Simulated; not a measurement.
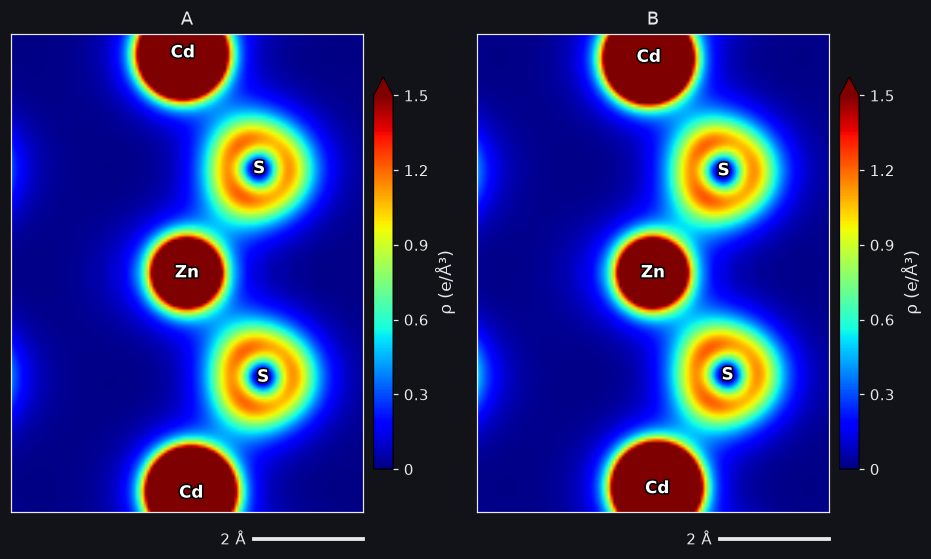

ZnCd3S4. The valence charge density (pseudo) of two cells that differ in size, on the (101̄) plane of each (indices in the axes of the calculation cell), at one length scale and on one colour scale; one has 22.3 and the other 23.7 Å³ an atom.

Theory: DFT PBE, scalar-relativistic, plane waves, PAW.

> Which panel shows the smaller cell, and what does the compression change?

Panel B is the smaller cell, by 6 % in volume. From the larger cell to the smaller, Zn–S goes from 2.33 to 2.28 Å, and the density at its midpoint from 0.52 to 0.57 e/Å³; Cd–S goes from 2.50 to 2.45 Å, and the density at its midpoint from 0.44 to 0.49 e/Å³; the pressure goes from 1.9 to 6 GPa; the Kohn–Sham gap goes from 1.3 eV to 1.4 eV.

Time and hardware: of two timed runs behind this (PBE single point; inputs of 8 atoms), the shorter needed 48 s of wall time and the longer 51 s, on 2 threads of Arm Neoverse N1. The hosts were shared with other jobs. The program was a development build.
